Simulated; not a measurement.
# SrCoO3: structure and electronic properties, part 2 of 3

This session takes SrCoO3 and sets out to find the equilibrium cell, compute bands, density of states and charges and compare with the cell as listed.

DFT PBE, scalar-relativistic, plane waves, PAW. The steps go on from the part before.

### 5 Bands, states and charges

Input file input.yaml:

```yaml
crystal:
  lattice:
    - [3.8289, 0.0, 0.0]
    - [0.0, 3.8289, 0.0]
    - [0.0, 0.0, 3.8289]
  atoms:
    - { symbol: Sr, position: [0.0, 0.0, 0.0] }
    - { symbol: Co, position: [0.5, 0.5, 0.5], spin: 1.96 }
    - { symbol: O, position: [0.5, 0.5, 0.0], spin: 0.19 }
    - { symbol: O, position: [0.0, 0.5, 0.5], spin: 0.19 }
    - { symbol: O, position: [0.5, 0.0, 0.5], spin: 0.19 }
basis:
  ecutwfc: 420
kpoints:
  mp_grid: { grid: [10, 10, 10] }
  band_path:
    path:
      - [[0.0, 0.0, 0.0], [0.0, 0.5, 0.0], [0.5, 0.5, 0.0], [0.0, 0.0, 0.0], [0.5, 0.5, 0.5], [0.0, 0.5, 0.0]]
      - [[0.5, 0.5, 0.5], [0.5, 0.5, 0.0]]
    npoints: 14
hamiltonian:
  xc: pbe
scf:
  occupations: { method: gaussian, width: 0.1 }
  n_extra_bands: 12
output:
  forces: true
  stress: true
  eigenvalues: true
  populations: true
  dos: { projected: true, de: 0.02, nscf_kmesh: { grid: [15, 15, 15] } }
  bader: true
  write_density: true
  write_potential: true
  elf: true
  volumetric_format: npy
magnetization:
  spin_polarized: true
checkpoint:
  read: start.run
  write: ck
  compress: false
  write_wavefunctions: false
  write_every: 100000
```

Run with:

```
$ dft run input.yaml --threads 1 --pin off --max-ram 2560MiB --backend cpu --events-out ev --progress --plain --runs-dir out
```

Log:

```text
Warning: checkpoint.read: spin seed differs: saved 1d093b592033…, current b1cd98a52fb0…; the loaded state replaces the seed-built initial guess (but the starting_ns of a DFT+U solve that opens without the state's occupation matrices), so the run may converge into the producing seed's basin, or, where the symmetry group that follows from this deck's starting moments and starting_ns does not hold the saved magnetisation, lose that magnetisation at its first build. Where atoms have moved since the state was saved, this difference can also decide whether moments are moved with them. A self-consistent run of this deck without the state starts from its starting moments and, under a DFT+U term, its starting_ns
Warning: RAYON_NUM_THREADS=1 ignored (pool sized by the plan → 1); use --threads N
scf.n_extra_bands = 12 over 23 filled bands (N_el = 45.0): the run solves 35 bands
Engine: dft, x86_64-unknown-linux-gnu
Pseudopotentials: kind: paw
Pseudopotential: Sr, paw, valence charge 10, recommended cutoff 420 eV (normal), Sr.paw
Pseudopotential: Co, paw, valence charge 17, recommended cutoff 420 eV (normal), Co.paw
Pseudopotential: O, paw, valence charge 6, recommended cutoff 420 eV (normal), O.paw
Functional definition: PBE
  parameter kappa = 0.804
  parameter beta = 0.06672455060314922
  exchange = pbe_x(kappa = kappa, mu = beta*pi^2/3)
  correlation = pbe_c(beta = beta)
Crystal: 5 atoms, lattice volume = 56.133 Å³
Basis set: ecut = 420 eV, 1045 PW (Γ), exchange–correlation on 54×54×54 points (8 copies of the dense FFT grid, shifted against one another)
Bands: 35, of which v1, the nominal top of the filled ones, is band 23 counted from 1 (22 counted from 0)
Symmetry: 48 space group operations
Space group: Pm-3m (ITA 221), of the structure as read, at distance tolerance 3.8e-5 Å
Magnetic group: BNS 221.92 (UNI 1594), of the structure as read, at distance tolerance 3.8e-5 Å
k-points: 56 of 1000
Non-local potential: Sr, projectors of the file, l = 0: 3, l = 1: 2, l = 2: 2
Non-local potential: Co, projectors of the file, l = 0: 3, l = 1: 2, l = 2: 3, l = 3: 1
Non-local potential: O, projectors of the file, l = 0: 2, l = 1: 2, l = 2: 1
PAW form: soft (Blöchl's): semilocal exchange-correlation on the pseudo side does not see the compensation charge
PAW one-centre angular grid: Sr, 110 points (default); XC on 64 Gauss nodes
PAW one-centre angular grid: Co, 590 points (default); XC on 64 Gauss nodes
PAW one-centre angular grid: O, 110 points (default); XC on 64 Gauss nodes
Initial density: read from a saved state, or passed on in memory by an earlier SCF of this step, an earlier step, the calling program or the single point that the run made first
Stability of the state it starts from, as read at its close in the collinear treatment: not read negative (Ritz values of 1 − χ₀K, real part plus size of imaginary part, from 0.81 to 3.1, by its mixing steps under the symmetry group of the SCF that read it); its run was given moments
Starting moments: Σ|m| = 2.53 μB on 4 of 5 sites; this step starts from the density that it was given
Initial wavefunctions: pseudopotential atomic-orbital guess
Functional: x = pbe(κ = 0.804, μ = 0.2195149727645171), c = pbe(β = 0.06672455060314922)
iter 1 solved again at ethr=1.10e-5 eV; its pass at ethr=3.10e-3 eV (dr2=4.95e-3 eV) is discarded
SCF iter   1: F=—  HF=-10373.758024 eV  |F-HF|=—  |Δ(HF+E_count)|=         —  Δρ=6.85e-6 (↑4.33e-6 ↓6.85e-6)  dr2=4.39e-8  dr2_m=3.87e-9  M=2.488 μB ∫|m|=2.533 μB  β_m=0.30  ethr=1.10e-5  ⟨swp⟩=2.8  Hψ=27014  notcnv=0
eigensolver tolerance schedule: the retry pair's looser diagonalisation over-reported the residual by 112800.01 of it (diagonalisation noise at an unbounded share of the residual, at the tolerance the schedule requests for it); recorded, not acted on — ethr = c·dr2/N_el stays at c = 1.0e-1
preconditioner: auto → Kerker (q_TF=auto, 2.630 Å⁻¹)  [metal: Δε(μ)=0.007 eV  Ē_g=16.496 eV  σ=0.100 eV  W_gap=0.04  n_scr=18 (ndim 8)  ℏωp=29.3 eV  f_vac=0.001  D(μ)=3.51/eV (n_scr^D=32)]
spin=Collinear: Kerker preconditioning applied to the charge; magnetization (m = ρ↑ − ρ↓) channel mixes plain (no charge-response kernel on spin).
SCF iter   2: F=—  HF=-10373.758037 eV  |F-HF|=—  |Δ(HF+E_count)|=   1.32e-5  Δρ=6.14e-6 (↑2.86e-6 ↓6.14e-6)  dr2=2.67e-8  dr2_m=1.89e-9  M=2.488 μB ∫|m|=2.533 μB  β_m=0.24  ethr=9.76e-11  ⟨swp⟩=15.0  Hψ=36753  notcnv=0
SCF iter   3: F=-10373.758037 eV  HF=-10373.758037 eV  |F-HF|=2.16e-9  |Δ(HF+E_count)|=   2.66e-9  Δρ=1.73e-6 (↑1.30e-6 ↓1.73e-6)  dr2=2.56e-9  dr2_m=1.41e-10  M=2.488 μB ∫|m|=2.533 μB  ethr=5.93e-11  ⟨swp⟩=5.9  Hψ=18589  notcnv=0
SCF 1 converged in 3 iterations: F = -10373.758037 eV  dr2 = 2.56e-9
NSCF: frozen V_eff on 86 k-points
NSCF: frozen V_eff on 120 k-points
SCF converged after 3 iterations
Magnetization: 2.4879 μB (23.7440 up, 21.2560 down)
Absolute magnetization: 2.5336 μB (∫|ρ↑−ρ↓|, with the PAW one-centre terms)
Spin contamination: 0.0325 ħ² per cell (⟨S²⟩ above its minimum at these occupations)
Per-site moments (μB) at R_I (Å): [(0.009547895769860423, 1.1168194762251336), (1.7803867288466453, 0.789710625), (0.1693880836211933, 0.789710625), (0.16938808362119323, 0.789710625), (0.1693880836211938, 0.789710625)]
Free energy (F): -10373.758037 eV
Harris-Foulkes:  -10373.758037 eV  (|F-HF|=2.16e-9)
Internal energy: -10373.740511 eV  (E = F + TS)
E sigma→0 (E₀):  -10373.749274 eV
Entropy (-TS):   -0.017526 eV (-3.505 meV/atom)
Fermi energy:    10.635264 eV
--- Per-component energies (eV) ---
  E_band       = -400.640974
  E_kinetic    = 1217.282761
  E_local      = -5358.904180  (includes V_loc(G=0)·N_el)
  E_nonlocal   = 794.121834
  E_hartree    = 2107.904689
  E_xc         = -553.743892
  E_vxc        = -649.845458  (∫ρ·V_xc dr)
  E_paw        = -4674.768768  (= ΣΔE_a)
  E_vpaw       = -619.116838  (= ΣTr[D̂ρ^β])
  E_aug_tail   = 0.007251  (compensation charges beyond the density's cutoff)
  E_ewald      = -3905.640205
  E_smearing   = -0.017526  (= −TS)
  E_closure    = -0.000000  (closes the sum)
  Σ components = -10373.758037   (vs F -10373.758037, Δ=0.00e0)
--- Forces (eV/Å), atoms counted from 1 ---
  atom   1  Sr     0.00000000    -0.00000000     0.00000000
  atom   2  Co    -0.00000000     0.00000000     0.00000000
  atom   3  O      0.00000000    -0.00000000    -0.00000000
  atom   4  O     -0.00000000    -0.00000000     0.00000000
  atom   5  O      0.00000000     0.00000000     0.00000000
  max |Σ_I F_I| component: 7.47e-29 eV/Å
--- Stress (GPa, compression-positive) ---
       -0.019773       0.000000       0.000000
        0.000000      -0.019773       0.000000
        0.000000       0.000000      -0.019773
  P = ⅓ Tr σ = -0.0198 GPa (-0.198 kbar)
--- Band table (eV; the first three rows and the last of 112) ---
  k-point 0 ↑: bands = ["-86.9226", "-50.1204", "-50.1204", "-50.1204", "-22.1200", "-8.0590", "-6.4926", "-6.4926", "-4.1324", "-4.1324", "-4.1324", "6.1193", "6.1193", "6.1193", "7.2587", "7.2587", "7.2587", "8.3843", "8.3843", "8.7992", "8.7992", "8.7992", "9.5442", "9.5442", "9.5442", "15.9508", "15.9508", "16.9502", "18.6276", "18.6276", "18.6276", "21.0203", "27.4034", "27.4034", "27.4034"]
  k-point 1 ↑: bands = ["-86.9227", "-50.1205", "-50.1204", "-50.1204", "-22.1169", "-8.0522", "-6.5382", "-6.4885", "-4.1254", "-4.1254", "-4.0676", "5.8579", "6.1113", "6.1113", "7.1617", "7.1617", "7.2608", "8.3327", "8.3837", "8.7107", "8.8579", "8.8579", "9.5463", "9.5463", "9.7146", "16.1242", "16.1315", "17.1891", "18.6452", "18.7701", "18.7701", "21.1808", "27.2600", "27.3782", "27.3782"]
  k-point 2 ↑: bands = ["-86.9227", "-50.1207", "-50.1204", "-50.1204", "-22.1089", "-8.0416", "-6.6345", "-6.4777", "-4.1067", "-4.1067", "-3.9133", "5.3052", "6.0964", "6.0964", "6.9327", "6.9327", "7.2664", "8.1115", "8.3784", "8.5004", "8.9638", "8.9638", "9.5778", "9.5778", "10.1306", "16.6023", "16.6070", "17.8497", "18.6927", "19.1503", "19.1503", "21.6267", "26.7855", "27.3118", "27.3118"]
  k-point 55 ↓: bands = ["-84.6386", "-47.8958", "-47.8958", "-47.8958", "-22.0272", "-6.4172", "-6.4172", "-6.4172", "-4.4291", "-4.4291", "-4.4291", "3.7166", "5.3834", "5.3834", "6.3282", "6.3282", "6.3282", "10.3841", "10.3841", "10.3841", "11.1590", "11.1590", "11.1590", "14.3474", "14.3474", "17.6292", "17.6292", "17.6292", "20.5377", "20.5377", "21.4869", "25.3980", "25.3980", "25.3980", "25.9837"]
--- Löwdin populations: 5 sites ---
  site symbol       q [e]    m [muB]
     0     Sr      8.2899     0.0091
     1     Co     15.7105     1.7571
     2      O      6.8830     0.2376
     3      O      6.8830     0.2376
     4      O      6.8830     0.2376
  spilling = 0.007789 (of n_electrons = 45.000000)
--- Bader charges: 5 sites ---
  site symbol  charge [e]  shift [e]    m [muB]
     0     Sr      1.5991     0.0000     0.0171
     1     Co      1.5591     0.0038     1.8712
     2      O     -1.0527     0.0013     0.1999
     3      O     -1.0527     0.0013     0.1999
     4      O     -1.0527     0.0013     0.1999
  estimated error of the sums over rays = 3.4e-4 e
```

Wall time 41 s (1 thread of Intel Xeon 6975P-C (Granite Rapids), shared host); peak memory 0.53 GiB.

start.run is the saved state of the run that this one goes on from.

Per atom:

```
atom  moment in the atom's sphere (μB)  Löwdin electrons  Bader charge (e)  Bader volume (Å³)
 Sr1                              0.01              8.29             +1.60               15.0
 Co2                              1.78             15.71             +1.56                7.1
  O3                              0.17              6.88             -1.05               11.3
  O4                              0.17              6.88             -1.05               11.3
  O5                              0.17              6.88             -1.05               11.3
```

The Löwdin counts miss 0.35 of the 45 electrons, which the atomic orbitals do not span, so they are no charges.

bands.tsv at the labelled points (eV, zero at the Fermi level; the bands nearest the Fermi level):

```tsv
point	band 20 dn	band 23 up	band 24 up	band 21 dn	band 22 dn	band 23 dn	band 24 dn	band 25 up
Γ	-1.45	-1.09	-1.09	-0.80	-0.80	-0.80	-0.30	-1.09
X	-1.32	-0.84	-0.84	-1.32	-0.30	0.41	0.41	0.32
M	-0.34	-1.12	-0.76	0.24	0.26	0.26	0.55	2.50
Γ	-1.45	-1.09	-1.09	-0.80	-0.80	-0.80	-0.30	-1.09
R	-0.25	-0.67	2.51	0.52	0.52	0.52	3.71	2.51
X	-1.32	-0.84	-0.84	-1.32	-0.30	0.41	0.41	0.32
R	-0.25	-0.67	2.51	0.52	0.52	0.52	3.71	2.51
M	-0.34	-1.12	-0.76	0.24	0.26	0.26	0.55	2.50
```

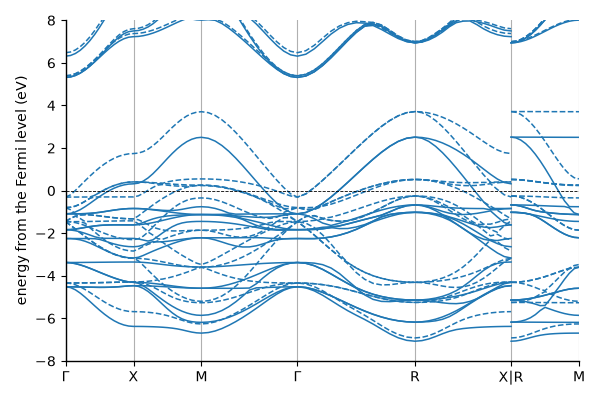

Bands along the path. Spin down is dashed. Deeper bands lie below the window drawn.

Counts of states by energy window (eV from the Fermi level), total and by projection:

| from | to | total | Co 3d | O 2p |
| --- | --- | --- | --- | --- |
| -7 | -6 | 1.27 | 0.37 | 0.77 |
| -6 | -5 | 2.80 | 1.03 | 1.61 |
| -5 | -4 | 4.93 | 1.68 | 3.06 |
| -4 | -3 | 2.26 | 1.03 | 1.16 |
| -3 | -2 | 2.53 | 0.57 | 1.80 |
| -2 | -1 | 6.02 | 1.34 | 4.44 |
| -1 | 0 | 3.18 | 1.03 | 2.06 |
| 0 | 1 | 2.91 | 1.72 | 1.07 |
| 1 | 2 | 0.99 | 0.47 | 0.46 |
| 2 | 3 | 0.76 | 0.36 | 0.37 |
| 3 | 4 | 0.34 | 0.17 | 0.17 |
| 4 | 5 | 0.00 | 0.00 | 0.00 |
| 5 | 6 | 0.12 | 0.00 | 0.00 |

Below -7 eV lie 22 or so more states.

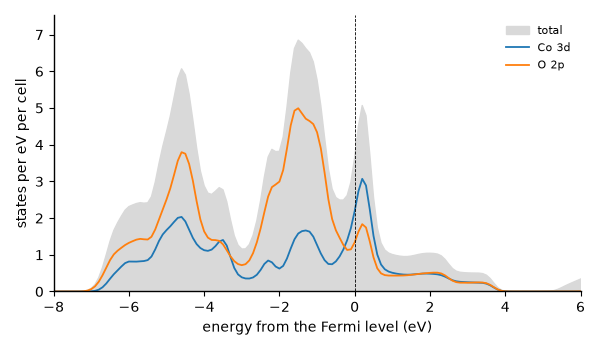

Total and projected density of states, smoothed over about 0.40 eV.

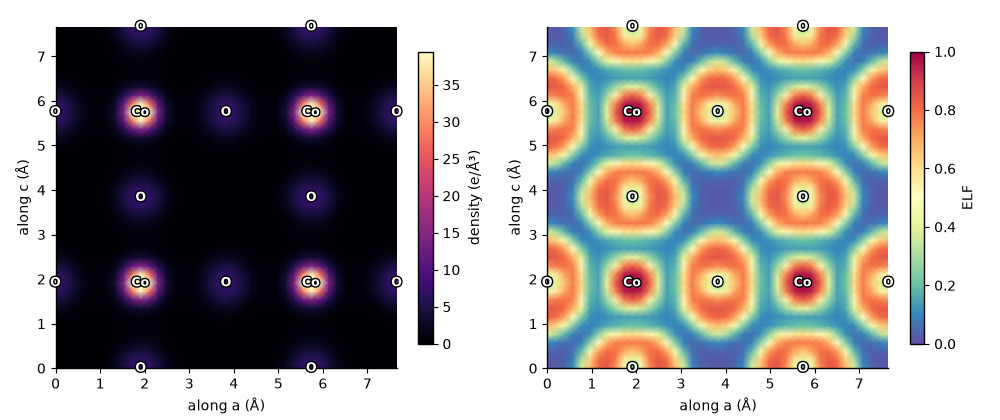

Density (left) and ELF (right) in a lattice plane of the grid's cell (edges 3.83 and 3.83 Å, at 0.500 of the third edge), which holds Co and O. Only atoms in the plane are labelled; the density scale stops at 39.50 e/Å³. Both are smooth fields of the valence electrons: close to the nuclei they are not physical.

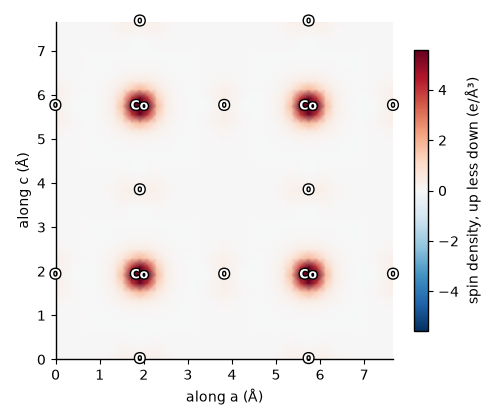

Spin density in a lattice plane of the grid's cell (edges 3.83 and 3.83 Å, at 0.500 of the third edge), which holds Co and O.

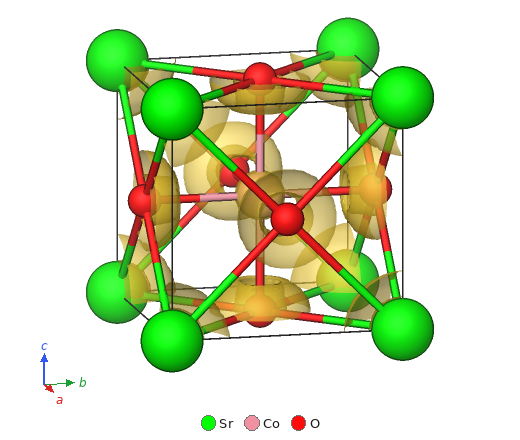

Surface of ELF = 0.79, drawn in one cell.

Maxima of ELF outside the ion cores: 0.85 beside O, off the lines to its neighbours, 0.6 Å from O.

### 6 The same system, input altered

Input file input.yaml:

```yaml
crystal:
  lattice:
    - [3.8289, 0.0, 0.0]
    - [0.0, 3.8289, 0.0]
    - [0.0, 0.0, 3.8289]
  atoms:
    - { symbol: Sr, position: [0.0, 0.0, 0.0] }
    - { symbol: Co, position: [0.5, 0.5, 0.5], spin: 1.96 }
    - { symbol: O, position: [0.5, 0.5, 0.0], spin: 0.19 }
    - { symbol: O, position: [0.0, 0.5, 0.5], spin: 0.19 }
    - { symbol: O, position: [0.5, 0.0, 0.5], spin: 0.19 }
basis:
  ecutwfc: 420
kpoints:
  mp_grid: { grid: [10, 10, 10] }
hamiltonian:
  xc: pbe
scf:
  max_iter: 75
output:
  forces: true
  eigenvalues: true
  stress: true
magnetization:
  spin_polarized: true
```

Run with:

```
$ dft run input.yaml --threads 1 --pin off --max-ram 2560MiB --backend cpu --events-out ev --progress --plain --runs-dir out
```

Log:

```text
Error: YAML parse error: `scf.occupations.method` is required: fixed only where the cell keeps a band gap throughout the run, explicit beside scf.occupations.values (under evaluate: without them), else a smearing such as fermi_dirac (scf.occupations.width is optional; its entry in the input reference gives the default)
```

Run time: 0.02 s. Hardware: 1 thread of Intel Xeon 6975P-C (Granite Rapids), shared host; peak memory 0.032 GiB.

### 7 Diagnosis

The program refused the input before any cycle. Its message: «`scf.occupations.method` is required: fixed only where the cell keeps a band gap throughout the run, explicit beside scf.occupations.values (under evaluate: without them) ...»

In the input, scf.occupations.method is missing; scf.occupations.width is missing. A block that this kind of run needs isn't there.

The cure: set scf.occupations.method to gaussian and scf.occupations.width to 0.1.

### 8 Back to the database's cell

Input file input.yaml:

```yaml
crystal:
  lattice:
    - [3.8289, 0.0, 0.0]
    - [0.0, 3.8289, 0.0]
    - [0.0, 0.0, 3.8289]
  atoms:
    - { symbol: Sr, position: [0.0, 0.0, 0.0] }
    - { symbol: Co, position: [0.5, 0.5, 0.5], spin: 1.96 }
    - { symbol: O, position: [0.5, 0.5, 0.0], spin: 0.19 }
    - { symbol: O, position: [0.0, 0.5, 0.5], spin: 0.19 }
    - { symbol: O, position: [0.5, 0.0, 0.5], spin: 0.19 }
basis:
  ecutwfc: 420
kpoints:
  mp_grid: { grid: [10, 10, 10] }
hamiltonian:
  xc: pbe
scf:
  occupations: { method: gaussian, width: 0.1 }
output:
  forces: true
  stress: true
  eigenvalues: true
  populations: true
magnetization:
  spin_polarized: true
```

Run with:

```
$ dft run input.yaml --threads 1 --pin off --max-ram 2560MiB --backend cpu --events-out ev --progress --plain --runs-dir out
```

Log, cut to the lines that bear on the results:

```text
Warning: RAYON_NUM_THREADS=1 ignored (pool sized by the plan → 1); use --threads N
[...]
Pseudopotentials: kind: paw
Pseudopotential: Sr, paw, valence charge 10, recommended cutoff 420 eV (normal), Sr.paw
Pseudopotential: Co, paw, valence charge 17, recommended cutoff 420 eV (normal), Co.paw
Pseudopotential: O, paw, valence charge 6, recommended cutoff 420 eV (normal), O.paw
Functional definition: PBE
[...]
Crystal: 5 atoms, lattice volume = 56.133 Å³
[...]
       -0.019575      -0.000000       0.000000
        0.000000      -0.019575       0.000000
        0.000000       0.000000      -0.019575
  P = ⅓ Tr σ = -0.0196 GPa (-0.196 kbar)
--- Band table (eV; the first three rows and the last of 112) ---
[...]
--- Löwdin populations: 5 sites ---
  site symbol       q [e]    m [muB]
     0     Sr      8.2899     0.0091
     1     Co     15.7105     1.7571
     2      O      6.8830     0.2376
     3      O      6.8830     0.2376
     4      O      6.8830     0.2376
  spilling = 0.007789 (of n_electrons = 45.000000)
```

It took 8.2 s on 1 thread of Intel Xeon 6975P-C (Granite Rapids), shared host; peak memory 0.5 GiB.

By site:

```
atom  moment in the atom's sphere (μB)  Löwdin electrons
 Sr1                              0.01              8.29
 Co2                              1.78             15.71
  O3                              0.17              6.88
  O4                              0.17              6.88
  O5                              0.17              6.88
```

The Löwdin counts miss 0.35 of the 45 electrons, which the atomic orbitals do not span, so they are no charges.

(Continued in part 3 of 3.)
